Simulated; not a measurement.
Consider Cd2Hg.

```cif
data_structure
_symmetry_space_group_name_H-M 'P 1'
_symmetry_Int_Tables_number 1
_cell_length_a 5.7975
_cell_length_b 8.4655
_cell_length_c 4.0163
_cell_angle_alpha 90.000
_cell_angle_beta 131.408
_cell_angle_gamma 90.000
_cell_volume 147.84
loop_
_atom_site_label
_atom_site_type_symbol
_atom_site_fract_x
_atom_site_fract_y
_atom_site_fract_z
_atom_site_occupancy
Cd1 Cd 0.00000 0.33489 0.00000 1
Cd2 Cd 0.50000 0.83489 0.00000 1
Cd3 Cd 0.50000 0.16121 0.00000 1
Cd4 Cd 0.00000 0.66121 0.00000 1
Hg1 Hg 0.00000 0.00390 0.00000 1
Hg2 Hg 0.50000 0.50390 0.00000 1
```

Space group C2; a structure from a database of computed crystals, not necessarily the ambient phase; changed on purpose from its base cell (strained and moved within a subgroup); not relaxed (largest force 0.4 eV/Å).

The calculation used DFT PBE, scalar-relativistic, plane waves, PAW.

Question: What will maps of the valence pseudo-density and electron localisation function show?

Answer: Cd–Cd (2.76 Å): ρ at the midpoint is about 0.28 e/Å³; the ELF is about 0.25 at the midpoint; no shared electron pair shows on this line.
Cd–Hg (2.80 Å): the density is about 0.3 e/Å³ at the midpoint; the ELF is about 0.25 at the midpoint (no localised pair shows between them).
Cd–Hg (2.90 Å): ρ at the midpoint is about 0.25 e/Å³; the ELF is about 0.25 at the midpoint (no shared electron pair shows on this line).

Question: Metal or insulator at this level of theory?

Answer: It has no gap at the Fermi level at this level of theory.

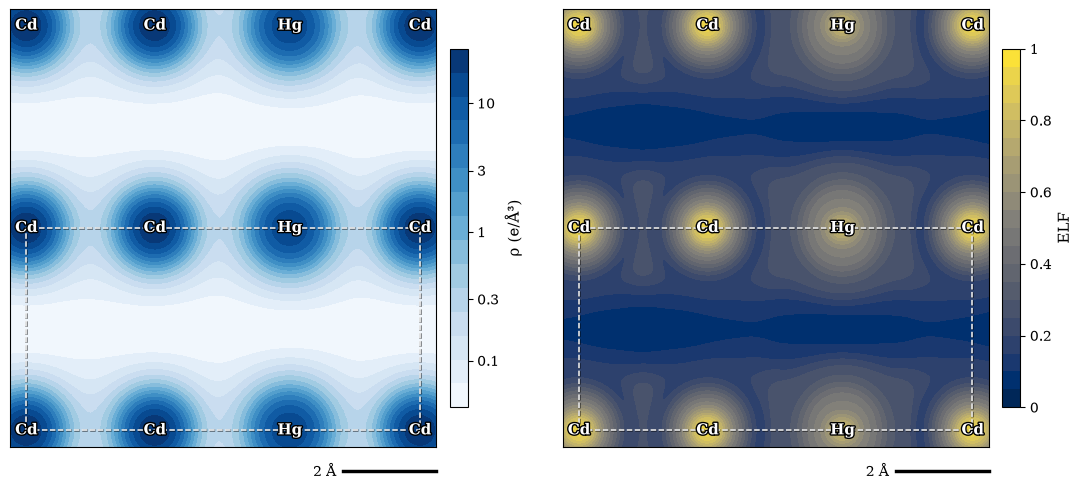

Computed valence pseudo-density and electron localisation function on the (101̄) plane of the conventional cell, in this order. 

The density is the valence pseudo-density of a PAW calculation; it isn't the true density close to the nuclei.

Timing: the PBE single point behind this (3 atoms in its input) took 3.5 min of wall time on one thread (processor not recorded). The command was `dft run input.yaml --threads 1 --pin off --max-ram 1331MiB --backend cpu --events-out ev --progress --plain --runs-dir out`. The program was a development build.
